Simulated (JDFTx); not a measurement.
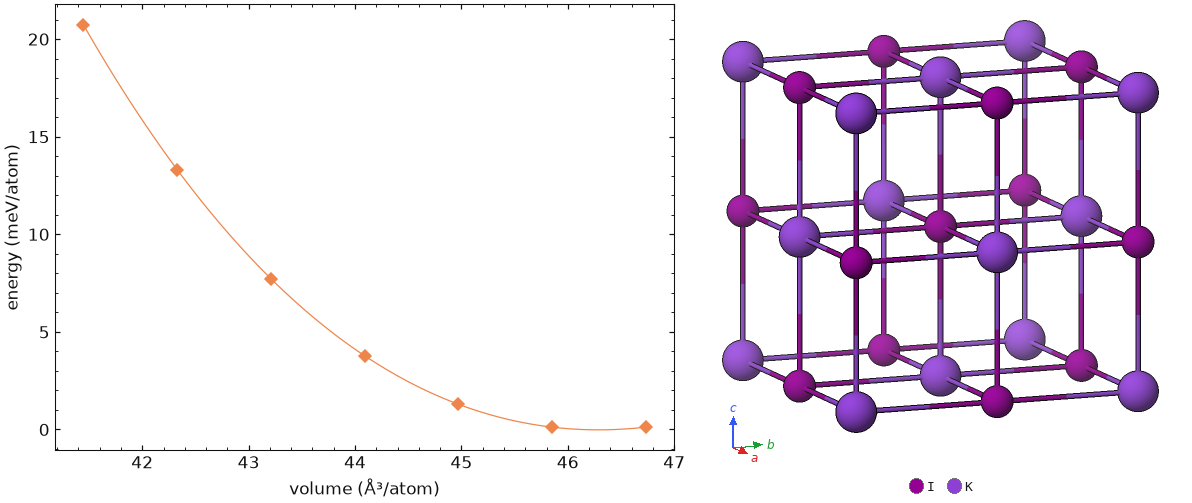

The plot gives the computed energy against volume for KI, space group Fm-3m (No. 225). The conventional cell is drawn beside the plot.

The given structure:
```cif
data_structure
_symmetry_space_group_name_H-M 'P 1'
_symmetry_Int_Tables_number 1
_cell_length_a 4.9961
_cell_length_b 4.9961
_cell_length_c 4.9961
_cell_angle_alpha 60.000
_cell_angle_beta 60.000
_cell_angle_gamma 60.000
_cell_volume 88.18
loop_
_atom_site_label
_atom_site_type_symbol
_atom_site_fract_x
_atom_site_fract_y
_atom_site_fract_z
_atom_site_occupancy
I1 I 0.50000 0.50000 0.50000 1
K1 K 0.00000 0.00000 0.00000 1
```

Calculation (JDFTx 1.7.0 (patched build)): plane-wave DFT, no spin polarisation; energies at scaled volumes of the given cell, shape and fractions fixed, counted from the fit's minimum, third-order Birch-Murnaghan fit. Level: PBE.

k mesh 7×7×7; occupations Fermi–Dirac; smearing width 0.05 eV; potentials PseudoDojo SR PBE 0.5 standard; wave cutoff 1007 eV; density cutoff 8055 eV.

This calculation gives: equilibrium volume 46.29 Å³/atom and bulk modulus 10.6 GPa.

Now I is replaced by Cl on all its sites, which gives KCl in the same structure. Predict the effect.

The equilibrium volume falls from 46.29 to 32.47 Å³/atom (−30 %) and the bulk modulus rises from 10.6 to 16.3 GPa (+54 %).

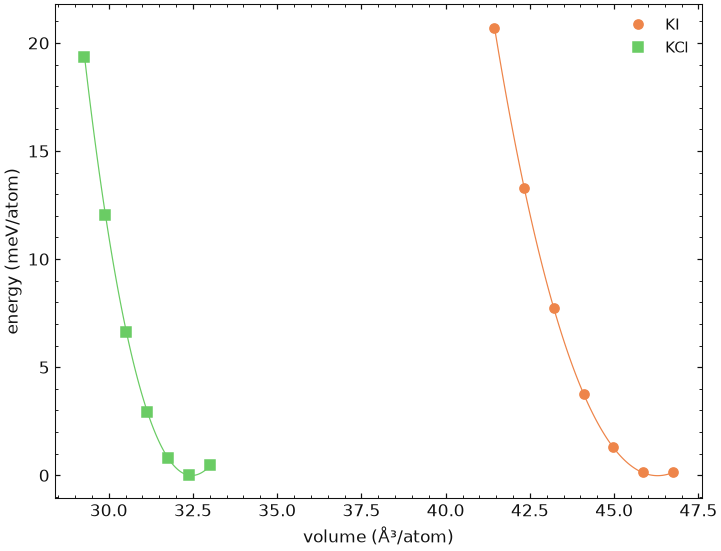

The two results together.

For KCl, limits of the calculation: empty levels loose; forces may be off by hundredths of eV/Å.

V0 and the bulk modulus come from third-order Birch–Murnaghan fits.
